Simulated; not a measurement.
Single-point calculation, with input and output: GdPd (part 1 of 2)

The run: single-point calculation of GdPd (Cmcm, 4 atoms in the cell). Method and program: DFT, PBE, all-electron LAPW, scalar-relativistic, spin-polarised.

The structure derives from an entry of the Crystallography Open Database. It belongs to a series of runs on one base structure; here: second moment reversed; no U, LAPW. Figures and captions count atoms from 1; the log counts them from 0 in places.

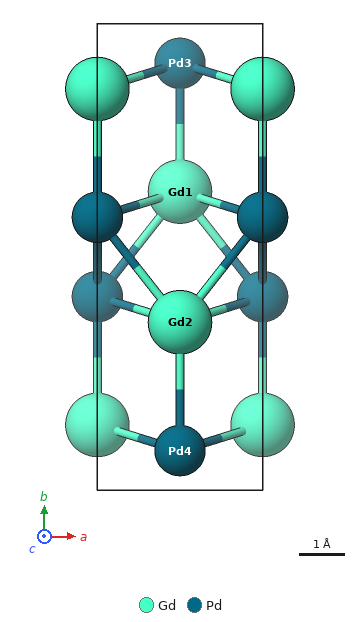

The structure as given in the input (ball-and-stick view of the cell 2 times as large as that of the calculation, set on its symmetry axes, along the c axis; atoms are numbered from 1 in the order of the input). An atom can appear more than once, as a periodic image. Near neighbours in the periodic cell (some may lie outside the picture): Gd has 7 Pd at 2.90 to 3.02 Å; Pd has 7 Gd at 2.90 to 3.02 Å and 2 Pd at 2.90 Å.

Key numbers:

```csv
quantity,value
outcome,converged
space group (tolerance 0.01 Å),Cmcm (63)
electrons in bands (core shells apart),124
free energy,−888003.3728 eV
Fermi energy,17.960 eV
net moment of the cell,0.00 μB
integrated absolute moment,14.27 μB
pressure,3.03 GPa
largest force (length of the vector),0.168 eV/Å
hardware,"2 threads of Arm Neoverse V1, 24 GiB of memory available, shared host"
wall time,8.1 min (CPU time 16 min)
peak memory,1.8 GiB
```

The input:
```yaml
crystal:
  lattice:
    - [1.868, -5.275, 0.0]
    - [1.868, 5.275, 0.0]
    - [0.0, 0.0, 4.548]
  atoms:
    - { symbol: Gd, position: [0.86, 0.14, 0.25], spin: 7.0 }
    - { symbol: Gd, position: [0.14, 0.86, 0.75], spin: -7.0 }
    - { symbol: Pd, position: [0.585, 0.415, 0.25] }
    - { symbol: Pd, position: [0.415, 0.585, 0.75] }
magnetization:
  spin_polarized: true
kpoints:
  mp_grid: { grid: [8, 8, 7] }
scf:
  occupations: { method: fermi_dirac, width: 0.05 }
hamiltonian:
  xc: pbe
  pseudopotentials: { kind: all_electron, lapw: { basis_error: 0.001 } }
output:
  forces: true
  stress: true
  eigenvalues: true
  hubbard: { sites: [{ species: Gd, l: f }, { species: Pd, l: d }] }
  populations: true
```

Run as:
```bash
dft run input.yaml --threads 2 --pin off --max-ram 6144MiB --backend cpu --events-out ev --progress --plain --runs-dir out
```

What the program printed:
```
Gd: projections on atomic orbitals take those of the free atom 1s2 2s2 2p6 3s2 3p6 3d10 4s2 4p6 4d10 4f7 5s2 5p6 5d1 6s2, of charge +0.00 (hamiltonian.pseudopotentials.projection_atoms)
Pd: projections on atomic orbitals take those of the free atom 1s2 2s2 2p6 3s2 3p6 3d10 4s2 4p6 4d10, of charge +0.00 (hamiltonian.pseudopotentials.projection_atoms)
LAPW: plane waves up to 8.090 Å⁻¹, error target 1.0e-3 eV per atom; small_component_spin mean_spin; Pd in spheres of 1.417 Å, 28 of its electrons in bands, Dirac shells []; Gd in spheres of 1.484 Å, 34 of its electrons in bands, Dirac shells [] (how accurate: hamiltonian.pseudopotentials.lapw.basis_error, Limitations)
Engine: dft, aarch64-unknown-linux-gnu
Pseudopotentials: kind: all_electron
Pseudopotential: Gd, LAPW, valence charge 34, lapw/all_electron/scalar/gaussian/Gd, Koelling and Harmon's equation, gaussian nucleus
Pseudopotential: Pd, LAPW, valence charge 28, lapw/all_electron/scalar/gaussian/Pd, Koelling and Harmon's equation, gaussian nucleus
Functional definition: PBE
  parameter kappa = 0.804
  parameter beta = 0.06672455060314922
  exchange = pbe_x(kappa = kappa, mu = beta*pi^2/3)
  correlation = pbe_c(beta = beta)
Crystal: 4 atoms, lattice volume = 89.629 Å³
Basis set: ecut = 249.35087109076858 eV, 815 PW (Γ), FFT grids on a1+a2, a2, a3, exchange–correlation at level 2
Bands: 83, of which v1, the nominal top of the filled ones, is band 62 counted from 1 (61 counted from 0)
Symmetry: 4 space group operations
Space group: Amm2 (ITA 38), of the structure as read, at distance tolerance 4.5e-5 Å
Magnetic group: BNS 63.460 (UNI 558), of the structure as read, at distance tolerance 4.5e-5 Å
k-points: 84 of 448 (time reversal used)
Non-local potential: Gd, projectors of the file, none
Non-local potential: Pd, projectors of the file, none
Initial density: superposition of atomic densities (chi_scale 0.1, normalization cell, long waves kept (reshape's long-wave potential 0.00 eV rms))
Starting moments: Σ|m| = 14 μB on 2 of 4 sites
Starting magnetic order: antiferromagnet; an inversion exchanges its spin sublattices: spin-degenerate at every k-point
Initial wavefunctions: plane waves of lowest kinetic energy (no species holds an atomic orbital)
Functional: x = pbe(κ = 0.804, μ = 0.2195149727645171), c = pbe(β = 0.06672455060314922)
iter 1 solved again at ethr=1.36e-2 eV; its pass at ethr=1.00e-1 eV (dr2=1.69e1 eV) is discarded
SCF iter   1: F=—  HF=-888009.735079 eV  |F-HF|=—  |Δ(HF+E_count)|=         —  Δρ=4.60e-2 (↑4.60e-2 ↓4.60e-2)  dr2=1.69e1  dr2_m=3.65e-3  M=0.000 μB ∫|m|=14.353 μB  β_m=0.30  ethr=1.36e-2  ⟨swp⟩=2.0  Hψ=80628  notcnv=0
Mixer restart at iter 1: flushing history
preconditioner: auto → Kerker (q_TF=auto, 2.880 Å⁻¹)  [metal: Δε(μ)=0.023 eV  Ē_g=10.723 eV  σ=0.050 eV  W_gap=0.11  n_scr=40 (ndim 8)  ℏωp=28.3 eV  f_vac=0.002  D(μ)=3.24/eV (n_scr^D=26)]
spin=Collinear: Kerker preconditioning applied to the charge; magnetization (m = ρ↑ − ρ↓) channel mixes plain (no charge-response kernel on spin).
SCF iter   2: F=—  HF=-888005.835488 eV  |F-HF|=—  |Δ(HF+E_count)|=    3.90e0  Δρ=1.59e-2 (↑1.59e-2 ↓1.59e-2)  dr2=2.27e0  dr2_m=1.73e-3  M=-0.000 μB ∫|m|=14.285 μB  β_m=0.25  ethr=1.36e-2  ⟨swp⟩=2.0  Hψ=39152  notcnv=0
SCF iter   3: F=—  HF=-888003.447953 eV  |F-HF|=—  |Δ(HF+E_count)|=    2.39e0  Δρ=6.28e-3 (↑6.28e-3 ↓6.28e-3)  dr2=2.56e-1  dr2_m=1.69e-3  M=0.000 μB ∫|m|=14.319 μB  β_m=0.63  ethr=1.83e-3  ⟨swp⟩=2.0  Hψ=41830  notcnv=0
SCF iter   4: F=—  HF=-888003.316300 eV  |F-HF|=—  |Δ(HF+E_count)|=         —  Δρ=2.87e-3 (↑2.87e-3 ↓2.87e-3)  dr2=2.64e-2  dr2_m=1.15e-4  M=-0.000 μB ∫|m|=14.329 μB  β_m=0.64  ethr=2.06e-4  ⟨swp⟩=2.0  Hψ=43448  notcnv=0
the basis was enlarged: its passes take 853.8 KiB over the memory plan, 2 of 2 planned eigensolver slots
SCF iter   5: F=—  HF=-888003.357277 eV  |F-HF|=—  |Δ(HF+E_count)|=   4.10e-2  Δρ=2.01e-3 (↑2.01e-3 ↓2.01e-3)  dr2=1.54e-2  dr2_m=4.53e-5  M=-0.000 μB ∫|m|=14.323 μB  β_m=0.69  ethr=2.13e-5  ⟨swp⟩=2.0  Hψ=40086  notcnv=0
SCF iter   6: F=—  HF=-888003.360588 eV  |F-HF|=—  |Δ(HF+E_count)|=   3.31e-3  Δρ=1.27e-3 (↑1.27e-3 ↓1.27e-3)  dr2=6.47e-3  dr2_m=4.91e-5  M=-0.000 μB ∫|m|=14.309 μB  β_m=0.76  ethr=1.24e-5  ⟨swp⟩=2.0  Hψ=40094  notcnv=0
SCF iter   7: F=—  HF=-888003.373922 eV  |F-HF|=—  |Δ(HF+E_count)|=   1.33e-2  Δρ=4.58e-4 (↑4.58e-4 ↓4.58e-4)  dr2=1.78e-3  dr2_m=6.37e-6  M=0.000 μB ∫|m|=14.286 μB  β_m=0.84  ethr=5.22e-6  ⟨swp⟩=3.0  Hψ=40616  notcnv=0
SCF iter   8: F=—  HF=-888003.373047 eV  |F-HF|=—  |Δ(HF+E_count)|=   8.76e-4  Δρ=2.02e-4 (↑2.02e-4 ↓2.02e-4)  dr2=3.21e-4  dr2_m=1.22e-6  M=0.000 μB ∫|m|=14.278 μB  β_m=0.92  ethr=1.44e-6  ⟨swp⟩=2.1  Hψ=40138  notcnv=0
iter 9 solved again at ethr=1.39e-8 eV; its pass at ethr=2.59e-7 eV (dr2=1.73e-5 eV) is discarded
SCF iter   9: F=—  HF=-888003.372837 eV  |F-HF|=—  |Δ(HF+E_count)|=   2.09e-4  Δρ=4.52e-5 (↑4.52e-5 ↓4.52e-5)  dr2=1.73e-5  dr2_m=9.24e-8  M=0.000 μB ∫|m|=14.275 μB  β_m=0.87  ethr=1.39e-8  ⟨swp⟩=2.0  Hψ=67500  notcnv=0
SCF iter  10: F=—  HF=-888003.372837 eV  |F-HF|=—  |Δ(HF+E_count)|=   7.02e-7  Δρ=2.86e-5 (↑2.86e-5 ↓2.86e-5)  dr2=6.49e-6  dr2_m=4.47e-9  M=0.000 μB ∫|m|=14.275 μB  β_m=0.93  ethr=1.39e-8  ⟨swp⟩=2.0  Hψ=40132  notcnv=0
SCF iter  11: F=—  HF=-888003.372836 eV  |F-HF|=—  |Δ(HF+E_count)|=   3.29e-7  Δρ=1.60e-5 (↑1.60e-5 ↓1.60e-5)  dr2=2.49e-6  dr2_m=7.61e-10  M=0.000 μB ∫|m|=14.274 μB  β_m=0.92  ethr=5.24e-9  ⟨swp⟩=2.0  Hψ=40138  notcnv=0
SCF iter  12: F=—  HF=-888003.372835 eV  |F-HF|=—  |Δ(HF+E_count)|=   8.60e-7  Δρ=6.68e-6 (↑6.68e-6 ↓6.68e-6)  dr2=3.84e-7  dr2_m=8.64e-11  M=-0.000 μB ∫|m|=14.274 μB  β_m=0.84  ethr=2.01e-9  ⟨swp⟩=2.0  Hψ=40134  notcnv=0
SCF iter  13: F=—  HF=-888003.372835 eV  |F-HF|=—  |Δ(HF+E_count)|=   3.50e-8  Δρ=3.23e-6 (↑3.23e-6 ↓3.23e-6)  dr2=1.05e-7  dr2_m=1.48e-10  M=0.000 μB ∫|m|=14.275 μB  β_m=0.90  ethr=3.10e-10  ⟨swp⟩=2.0  Hψ=40134  notcnv=0
SCF iter  14: F=-888003.372835 eV  HF=-888003.372835 eV  |F-HF|=4.19e-8  |Δ(HF+E_count)|=   2.71e-8  Δρ=1.18e-6 (↑1.18e-6 ↓1.17e-6)  dr2=1.05e-8  dr2_m=1.52e-10  M=-0.000 μB ∫|m|=14.275 μB  ethr=8.48e-11  ⟨swp⟩=2.0  Hψ=40134  notcnv=0
SCF 1 converged in 14 iterations: F = -888003.372835 eV  dr2 = 1.05e-8
```

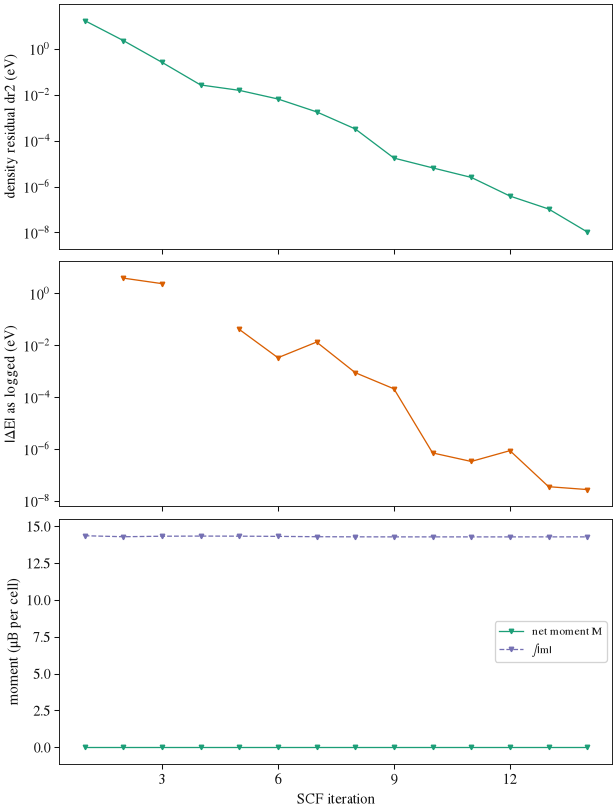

Convergence of the self-consistent field: density residual dr2, size of the energy change and magnetic moment against the SCF iteration. The residual falls at every step. The net moment stays at 0.0 μB per cell.

```
SCF converged after 14 iterations
Magnetization: -0.0000 μB (62.0000 up, 62.0000 down)
Absolute magnetization: 14.2746 μB (∫|ρ↑−ρ↓|)
Spin contamination: 7.0404 ħ² per cell (⟨S²⟩ above its minimum at these occupations)
Per-site moments (μB) at R_I (Å): [(7.015713097153281, 1.483767664821431), (-7.01571376353521, 1.483767664821431), (0.0009562008489822915, 1.417482291946575), (-0.0009561415980812171, 1.417482291946575)]
Free energy (F): -888003.372835 eV
Harris-Foulkes:  -888003.372835 eV  (|F-HF|=4.19e-8)
Internal energy: -888003.346632 eV  (E = F + TS)
E sigma→0 (E₀):  -888003.359734 eV
Entropy (-TS):   -0.026204 eV (-6.551 meV/atom)
Fermi energy:    17.959809 eV
--- Per-component energies (eV) ---
  E_band       = -11823.748270
  E_kinetic    = 953347.617502
  E_xc         = -21457.351911
  E_electrostatic = -1819893.612223  (all electrons and nuclei)
  E_smearing   = -0.026204  (= −TS)
  E_closure    = 0.000000  (closes the sum)
  E_atoms      = -887964.281795  (free atoms, spherical and without spin; not in F)
  Σ components = -888003.372835   (vs F -888003.372835, Δ=0.00e0)
  Basis errors (estimates in eV, not in F): energy 3.1e-4 per atom: plane waves 2.6e-4 (1.4e-4 summed), levels above the bands 7.6e-88, relativity 1.8e-7, radial functions 5.1e-5, core shells 1.0e-6; eigenvalues (radial functions only) 6.1e-7; not estimated: angular momenta, meshes, grids; target (lapw.basis_error) 1.0e-3; muffin-tin radii Pd 1.417 Å, Gd 1.484 Å
--- Forces (eV/Å), atoms counted from 1 ---
  atom   1  Gd     0.00000000    -0.16782721     0.00000000
  atom   2  Gd     0.00000000     0.16782695     0.00000000
  atom   3  Pd     0.00000000    -0.06320950     0.00000000
  atom   4  Pd     0.00000000     0.06320698     0.00000000
  max |Σ_I F_I| component: 2.79e-6 eV/Å
--- Stress (GPa, compression-positive) ---
        3.053385       0.000000       0.000000
        0.000000       3.125942       0.000000
        0.000000       0.000000       2.908729
  P = ⅓ Tr σ = 3.0294 GPa (30.294 kbar)
--- Band table (eV; the first three rows and the last of 168) ---
```
